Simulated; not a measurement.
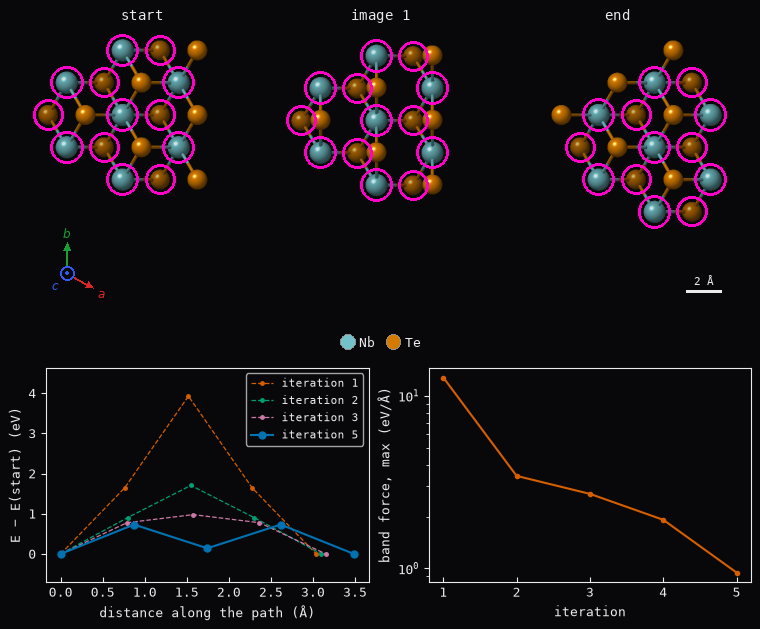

A search for the minimum-energy path of a 3-atom cell of NbTe2 (set up in P-3m1) by the nudged elastic band. Images are numbered from 0 (start) to 4 (end). The plot follows the band through its iterations. A ball-and-stick model of the atoms within 5.5 Å of the middle of the path, seen along the c axis. The atoms that move most are ringed. Bonds to atoms that aren't drawn are left out.

These are results of an electronic-structure code, DFT, PBE, all-electron LAPW, scalar-relativistic, not measurements.

The input:
```yaml
crystal:
  lattice:
    - [3.7204640793, 0.0, 0.0]
    - [-1.8602320396, 3.2220164065, 0.0]
    - [0.0, 0.0, 7.1482664684]
  atoms:
    - { symbol: Nb, position: [0.0, 0.0, 0.0] }
    - { symbol: Te, position: [0.6666666667, 0.3333333333, 0.74563223] }
    - { symbol: Te, position: [0.3333333333, 0.6666666667, 0.25436777] }
kpoints:
  mp_grid: { grid: [7, 7, 3] }
scf:
  occupations: { method: fermi_dirac, width: 0.05 }
hamiltonian:
  xc: pbe
  pseudopotentials: { kind: all_electron, lapw: { basis_error: 0.001 } }
output:
  forces: true
neb:
  images: 3
  f_tol: 0.05
  max_iterations: 40
  relax_end_points: true
  final_atoms:
    - { symbol: Nb, position: [1.0, 0.0, 0.0] }
    - { symbol: Te, position: [1.6666666667, 0.3333333333, 0.74563223] }
    - { symbol: Te, position: [0.3333333333, 0.6666666667, 0.25436777] }
```

Command:
```bash
dft run input.yaml --threads 4 --pin off --max-ram 6144MiB --backend cpu --events-out ev --progress --plain --runs-dir out
```

> Judge this run.

The result isn't final. The run hit its time limit after 5 iterations, unconverged. The largest component of the band force went from 13 to 0.95 eV/Å. The barrier read from it is provisional: over the last two iterations the highest image moved from 0.98 eV to 0.73 eV. The first iteration put the highest image at 3.93 eV. The two ends have the same energy, and the highest point, image 1, lies 0.73 eV above the start. The profile has 2 maxima (images 1, 3) with a dip at image 2 (+0.14 eV), which on an unconverged band is provisional.

The run took roughly 6 core-hours on a shared host.
